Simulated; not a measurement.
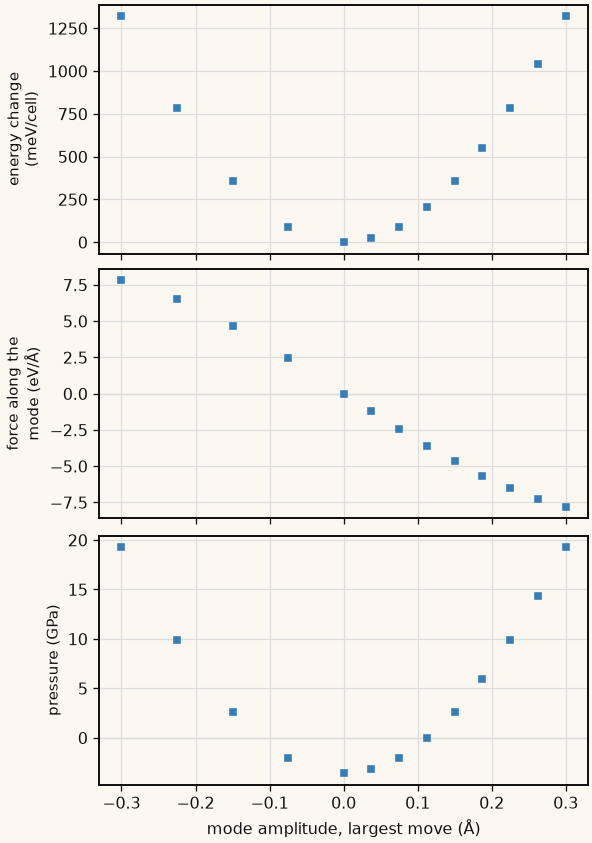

Plotted: energy change, force along the mode and pressure against mode amplitude for AlN, space group F-43m (No. 216).

The given structure:
```yaml
crystal:
  lattice:
    - [0.00000, 2.18399, 2.18399]
    - [2.18399, 0.00000, 2.18399]
    - [2.18399, 2.18399, 0.00000]
  atoms:
    - { symbol: Al, position: [0.00000, 0.00000, 0.00000] }
    - { symbol: N, position: [0.75000, 0.75000, 0.75000] }
```

Displacement pattern for amplitude 1 (x, y, z for each atom, in the order of the cell):
```
atom     x     y      z
 Al1  0.00  0.00  -0.52
  N2  0.00  0.00   1.00
```

Calculation: a normal mode of the cell frozen into a crystal at growing amplitude, by plane-wave density functional theory with PAW datasets, free energies less that of the undisturbed cell, pressure positive in compression; scalar-relativistic. Level: LDA, no spin polarisation.

```csv
setting,value
wave cutoff,420 eV
k mesh,10×10×10
occupations,Gaussian
smearing width,0.05 eV
k shift,"(0, 0, 0) (mesh steps)"
start,as given
```

The points at mode amplitude −0.225, −0.075, 0.15 and 0.3 follow from computed ones by symmetry.

**Is the given structure stable along this path?**

Yes: the energy rises on both sides of the starting structure, which is therefore a minimum along this path.

**Read off the course of the force along the mode.**

It falls from 7.8 eV/Å at mode amplitude −0.3000 Å to −7.8 eV/Å at 0.3000 Å, and changes sign near 0.000 Å.

Note: reference crystal is not relaxed.

Timing: 9 of the runs behind this (LDA single point; inputs of 2 atoms) took 1.3 to 3.8 s of wall time each (median 2.6 s), on 1 to 2 threads of Arm Neoverse N1 or Arm Neoverse V2. Launch command of the longest: `dft run input.yaml --threads 2 --pin off --max-ram 5120MiB --backend cpu --events-out ev --progress --plain --runs-dir out`. The hosts were shared, so the times are rough. The program was a development build.
